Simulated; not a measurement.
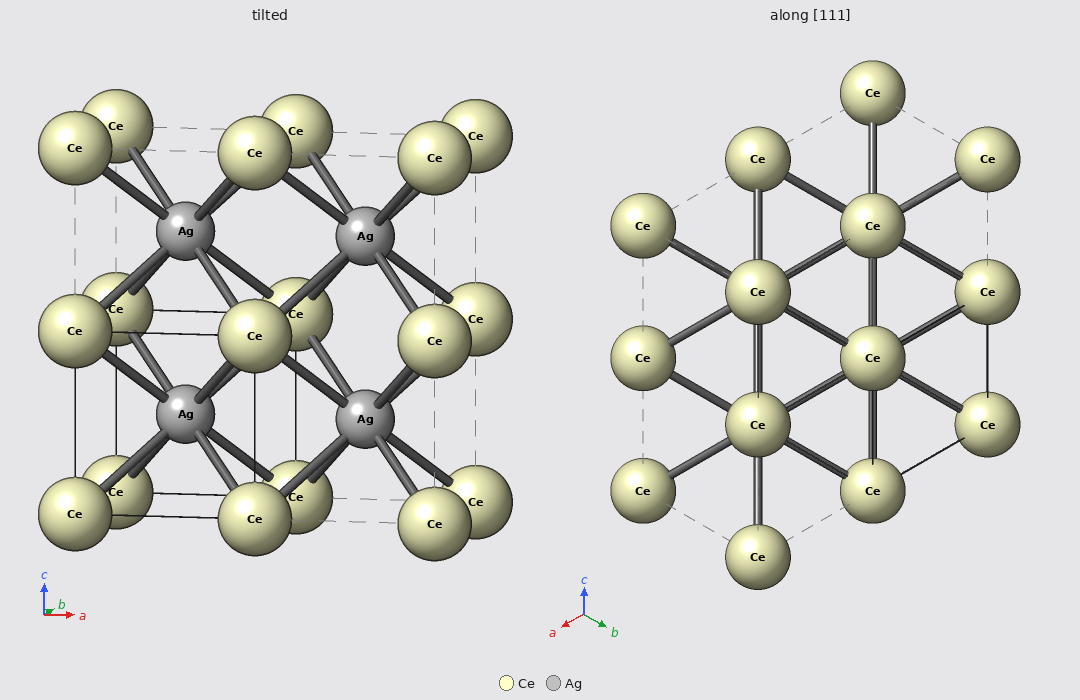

We look at a ball-and-stick model of the crystal slightly off an axis and along [111]. One conventional unit cell is drawn solid; the view covers 2×1×2 cells.

Explain the picture.

- The solid is CeAg.
- Space group: Pm-3m (No. 221). Lattice: primitive cubic.
- Among the common structure types it is caesium chloride (CsCl, B2) type.
- Counting shared atoms by their share gives 1 Ce, 1 Ag, or 2 atoms.
- Ce is linked to eight Ag in a cubic arrangement. Ag bonds to eight Ce in a cubic arrangement.
- The bonds build a three-dimensional framework.

The model was built from a structure listed in the Materials Project. The cell was then strained or its atoms displaced on purpose. The program was used for an electronic-structure calculation on it.

Cost: the run behind this (2 atoms in its input) took 21 s of wall time on one thread (processor not recorded). The program was a development build.
